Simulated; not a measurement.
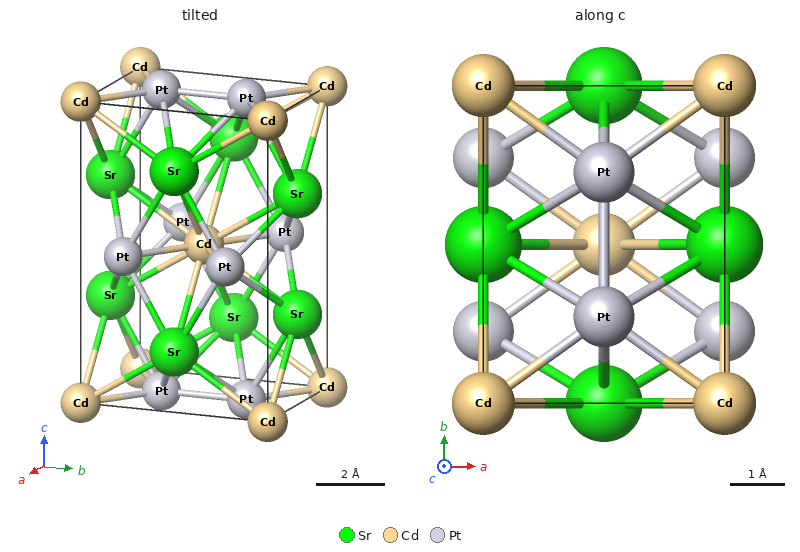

A ball-and-stick rendering, viewed slightly off an axis and along the c axis. The wireframe shows the conventional unit cell. Cell: a = 4.54 Å, b = 5.98 Å, c = 9.16 Å, α = 90.00°, β = 90.00°, γ = 90.00°.

Its origin is a measured structure from the Crystallography Open Database. Earlier steps of the study may have refined or changed the cell and positions. It was the input of a calculation with the program.

> Describe the arrangement of the atoms.

The solid is Sr2CdPt2. The lattice is body-centred orthorhombic and the space group Immm (No. 71). There are 10 atoms in the cell: 4 Sr, 2 Cd, 4 Pt. The neighbours of Sr are six Pt and four Cd (about 3.2 Å to Pt, 3.5 to 3.6 Å to Cd). The neighbours of Cd are eight Sr and four Pt (about 3.5 to 3.6 Å to Sr, 2.8 Å to Pt). Each Pt has six Sr, two Cd and one Pt (about 3.2 Å to Sr, 2.8 Å to Cd, 2.7 Å to Pt). The bonds build a three-dimensional framework.

The numbers come from DFT r2SCAN, scalar-relativistic, plane waves, PAW, using wavefunction cutoff 500 eV, k-points about 0.17 Å⁻¹ apart, Gaussian smearing of 0.1 eV, no spin polarisation.

> What is the electronic character?

No gap: in this calculation bands cross the Fermi level.

> What are the atomic charges by Bader's partition?

Sr +1.34 e; Cd -0.05 e; Pt -1.32 e.

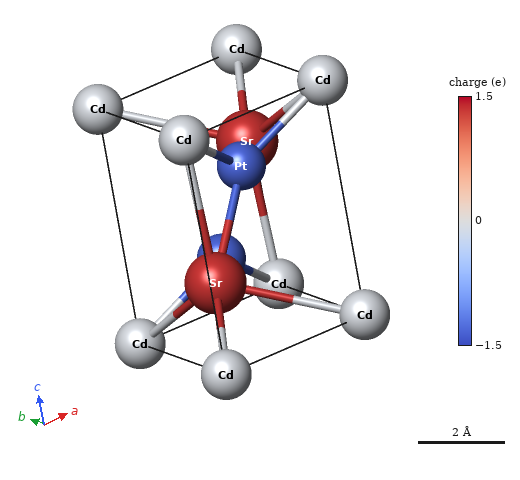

The atoms coloured by those charges. The run's cell of 5 atoms is drawn in a reduced setting, so axes and origin can differ from the first picture.

> Do the forces and the stress vanish for this geometry?

Yes. All forces vanish to within 0.01 eV/Å. The pressure is 0.0 GPa, close to zero.

A run of the r2SCAN single point behind this (5 atoms in its input) took 7.8 min on one thread of Arm Neoverse V1, with a peak memory of 2.4 GiB. Command: `dft run input.yaml --threads 1 --pin off --max-ram 2560MiB --backend cpu --events-out ev --progress --plain --runs-dir out`. The host was shared with other jobs. The program was a development build.
